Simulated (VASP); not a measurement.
## Energy of HgPd along an even scaling of the cell

System: HgPd (P4/mmm, 2 atoms in the cell).
Method: Kohn-Sham DFT of a periodic cell, PBE, VASP PAW PBE potentials, recommended, no spin polarisation (VASP 6.6.1).

The 7 runs differ only in the geometry, by an even scaling of the cell at fixed fractional positions. The structure derives from an entry of the Crystallography Open Database.

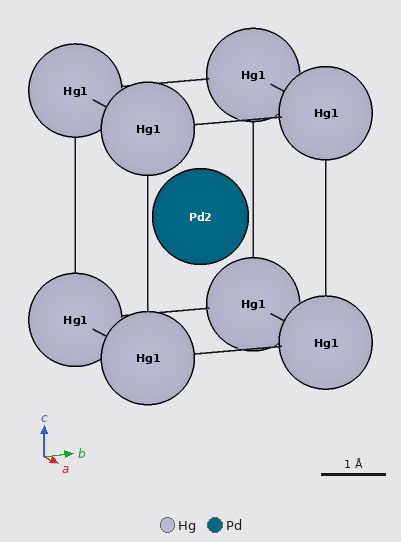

Figure 1. The structure of run 4 (spheres-only view of the cell of the calculation, seen slightly off an axis; atoms are numbered from 1 in the order of the input).

## INCAR of run 4
```
SYSTEM = HgPd
ALGO = Normal
EDIFF = 1E-7
ENCUT = 520
GGA = PE
ISIF = 2
ISMEAR = -1
LASPH = .TRUE.
LCHARG = .FALSE.
LREAL = .FALSE.
LWAVE = .FALSE.
NBANDS = 18
NELM = 100
PREC = Accurate
SIGMA = 0.05
```

## KPOINTS of run 4
```
k-points
0
G
  9 9 7
  0 0 0
```

## POSCAR of run 4
```
HgPd
1.0
    3.0260000000      0.0000000000      0.0000000000
    0.0000000000      3.0260000000      0.0000000000
    0.0000000000      0.0000000000      3.7020000000
Hg Pd
1 1
Direct
    0.0000000000      0.0000000000      0.0000000000
    0.5000000000      0.5000000000      0.5000000000
```

Command:
```bash
cat potpaw_PBE.64/Hg/POTCAR potpaw_PBE.64/Pd/POTCAR > POTCAR
mpirun -np 1 vasp_std > vasp.out
```

Run 3 has the same physical settings and fractional positions; its lattice vectors (Å) are:
```
   3.005691    0.000000    0.000000
   0.000000    3.005691    0.000000
   0.000000    0.000000    3.677154
```

## Results, with one run withheld

```tsv
run	volume per atom (Å³)	free energy per atom, from the lowest run given (meV)	pressure (GPa)
1	15.932	127.14	21.50
2	16.271	86.35	16.90
3	16.610	?	?
4	16.949	31.19	9.26
5	17.288	14.78	6.11
6	17.627	4.62	3.33
7	17.966	0.00	0.88
```

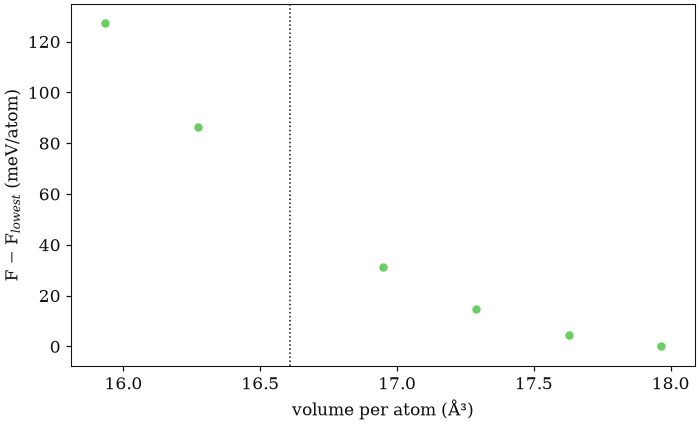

Figure 2. Free energy per atom of the runs given; the dotted line marks run 3.

What should run 3 give?

A cubic polynomial in V^(−2/3) (the Birch–Murnaghan form), fitted to the 6 runs given, misses them by at most 0.01 meV per atom. With x = V^(−2/3) − 0.15137 Å⁻², it reads F = 29.404 + 9520.3 x + 7.8693e+05 x² + 4.4511e+06 x³ (meV per atom). At run 3 it gives 54.73 meV per atom, and the run itself gives 54.73. The slope of the fit gives a pressure −dF/dV of 12.95 GPa there, and the run prints 12.84 GPa. The two needn't agree exactly: the fit is approximate, and the printed stress carries an error of its own. The fit has no minimum inside this range.

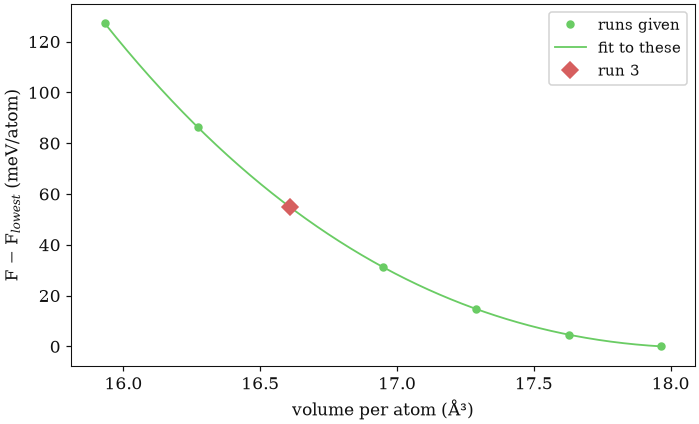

Figure 3. The fit and the withheld run.

## OSZICAR and lines of OUTCAR (run 3)
```
N       E                     dE             d eps       ncg     rms          rms(c)
DAV:   1     0.153042973443E+03    0.15304E+03   -0.11914E+04  2192   0.123E+03
DAV:   2    -0.292212914013E+01   -0.15597E+03   -0.14801E+03  2220   0.300E+02
DAV:   3    -0.592497333314E+01   -0.30028E+01   -0.29934E+01  2446   0.474E+01
DAV:   4    -0.593815539066E+01   -0.13182E-01   -0.13180E-01  2484   0.282E+00
DAV:   5    -0.593831918808E+01   -0.16380E-03   -0.16380E-03  2410   0.359E-01    0.103E+01
DAV:   6    -0.564925540817E+01    0.28906E+00   -0.63113E-01  2358   0.132E+01    0.801E+00
DAV:   7    -0.561588647981E+01    0.33369E-01   -0.20401E-01  2252   0.421E+00    0.338E+00
DAV:   8    -0.560495393229E+01    0.10933E-01   -0.32090E-02  2292   0.231E+00    0.110E+00
DAV:   9    -0.560416189444E+01    0.79204E-03   -0.53598E-03  2358   0.106E+00    0.135E-01
DAV:  10    -0.560414049065E+01    0.21404E-04   -0.15164E-04  2286   0.100E-01    0.621E-02
DAV:  11    -0.560415150765E+01   -0.11017E-04   -0.19673E-05  2458   0.488E-02    0.539E-03
DAV:  12    -0.560415163752E+01   -0.12987E-06   -0.10695E-06  2344   0.135E-02    0.410E-03
DAV:  13    -0.560415171778E+01   -0.80260E-07   -0.13720E-07  1584   0.453E-03
   1 F= -.56041517E+01 E0= -.56022935E+01  d E =-.371638E-02
[... from OUTCAR:]
  free energy    TOTEN  =        -5.60415172 eV
  energy without entropy =       -5.60043534  energy(sigma->0) =       -5.60229353
 E-fermi :   7.3241     XC(G=0): -12.6712     alpha+bet :-12.1179
  free  energy   TOTEN  =        -5.6041517178 eV
  energy  without entropy=       -5.6004353424  energy(sigma->0) =       -5.60229353
```

Notes: Spin–orbit coupling is left out, which matters for Hg.

Wall times with 2 atoms in the input: PBE single point, 11 s; PBE equation of state (6 runs), 15 to 17 s each. They ran on one MPI rank of AMD EPYC 9R45 (Zen 5). Each time covers all that its run computed. The hosts were shared with other jobs.
